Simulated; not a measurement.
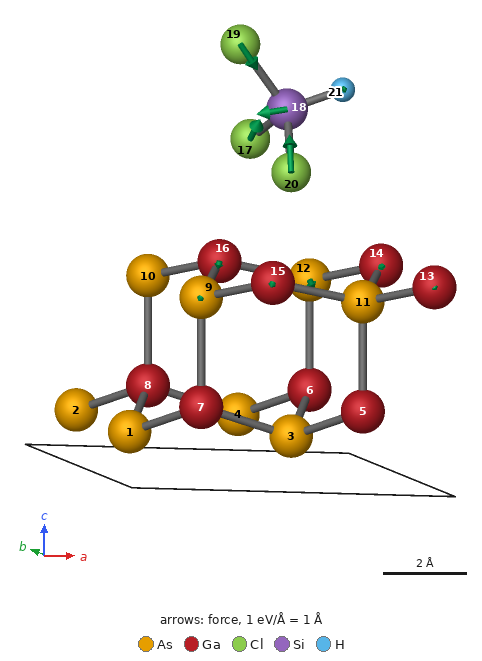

Starting geometry of a slab of composition Ga8SiAs8HCl3 (cut from the F-43m phase) with the computed forces as green arrows. The picture is a ball-and-stick view of the cell of the calculation, outlined in the plane, without the vacuum (origin shifted), seen slightly off an axis.

Case: 1 SiHCl3 a cell, tilted, over a hollow As-Ga site. The slab is the (1 1 1) face of GaAs with SiHCl3 on it. 8 atoms are held fixed.

Level of theory: DFT PBE+D3(BJ), scalar-relativistic, plane waves, PAW.

The input:
```yaml
crystal:
  lattice:
    - [8.0267120191, 0.0, 0.0]
    - [-4.0133560095, 6.9513365174, 0.0]
    - [0.0, 0.0, 25.0943143248]
  atoms:
    - { symbol: As, position: [0.5, 0.0, 0.3187973139] }
    - { symbol: As, position: [0.5, 0.5, 0.3187973139] }
    - { symbol: As, position: [0.0, 0.0, 0.3187973139] }
    - { symbol: As, position: [0.0, 0.5, 0.3187973139] }
    - { symbol: Ga, position: [0.1666666667, 0.8333333333, 0.35144307] }
    - { symbol: Ga, position: [0.1666666667, 0.3333333333, 0.35144307] }
    - { symbol: Ga, position: [0.6666666667, 0.8333333333, 0.35144307] }
    - { symbol: Ga, position: [0.6666666667, 0.3333333333, 0.35144307] }
    - { symbol: As, position: [0.6666666667, 0.8333333333, 0.4591114932] }
    - { symbol: As, position: [0.6666666667, 0.3333333333, 0.4591114932] }
    - { symbol: As, position: [0.1666666667, 0.8333333333, 0.4591114932] }
    - { symbol: As, position: [0.1666666667, 0.3333333333, 0.4591114932] }
    - { symbol: Ga, position: [0.3333333333, 0.6666666667, 0.4817700273] }
    - { symbol: Ga, position: [0.3333333333, 0.1666666667, 0.4817700273] }
    - { symbol: Ga, position: [0.8333333333, 0.6666666667, 0.4817700273] }
    - { symbol: Ga, position: [0.8333333333, 0.1666666667, 0.4817700273] }
    - { symbol: Cl, position: [0.015538552, 0.4310790903, 0.5920141234] }
    - { symbol: Si, position: [0.0615837346, 0.2256306773, 0.6302060416] }
    - { symbol: Cl, position: [-0.1183573775, 0.118119249, 0.6968864847] }
    - { symbol: Cl, position: [0.0, 0.0, 0.5774092214] }
    - { symbol: H, position: [0.2635347065, 0.3152857512, 0.6472736528] }
basis:
  ecutwfc: 420
kpoints:
  mp_grid: { grid: [2, 2, 1] }
hamiltonian:
  xc: pbe
  dispersion: d3bj
scf:
  occupations: { method: gaussian, width: 0.05 }
output:
  forces: true
  eigenvalues: true
  write_density: true
  write_potential: true
  elf: true
  volumetric_format: npy
relax:
  adjacent_minimum: "off"
  f_tol: 0.04
  max_steps: 100
  constraints: [{ sites: [0, 1, 2, 3, 4, 5, 6, 7] }]
efield:
  axis: 3
  dipole_correction: true
  ramp_width: 0.04
```

Command:
```bash
dft run input.yaml --threads 4 --pin off --max-ram 10240MiB --backend cpu --events-out ev --progress --plain --runs-dir out
```

Is this structure relaxed? If not, where do the atoms go?

Answer. It isn't relaxed: the largest force vector, on Cl20, is 1.01 eV/Å. The final displacements have little in common with the starting forces (cosine between the two patterns 0.27). Over 23 accepted moves (25 points after the start) the energy falls by 0.304 eV per cell of the calculation. The largest force component left free by the constraints goes from 0.86 to 0.016 eV/Å. The line search rejected the trial step at point 23 of the run, counted from 0. 1 step only repeated the SCF at the same geometry. The forces were under the threshold at step 4 (counted from 0), but the run went on from there. Cl19 moves most: 2.84 Å within the plane. By element the largest moves are Cl 2.84 Å, H 1.92 Å, Si 1.04 Å, Ga 0.08 Å, As 0.04 Å. The cell doesn't change. Among the contacts that change: Si18–Cl19 2.094 → 2.043 Å, Cl17–Si18 2.094 → 2.050 Å, Ga6–As12 2.702 → 2.667 Å, Ga5–As11 2.702 → 2.692 Å. Bond angles that change, for instance: Ga7–As9–Ga16 103.8° → 101.3°, As10–Ga14–As11 114.5° → 116.7°. Cost: 8.9 min on 4 threads of Intel(R) Xeon(R) Platinum 8259CL CPU @ 2.50GHz (Skylake/Cascade Lake), with other jobs on the host, peak memory 4.1 GiB.

Limits of the set-up: the k-point mesh may be coarse for a cell with partly filled bands; the periodic images lie only 8.0 Å apart, so the values are limited by the cell's size.
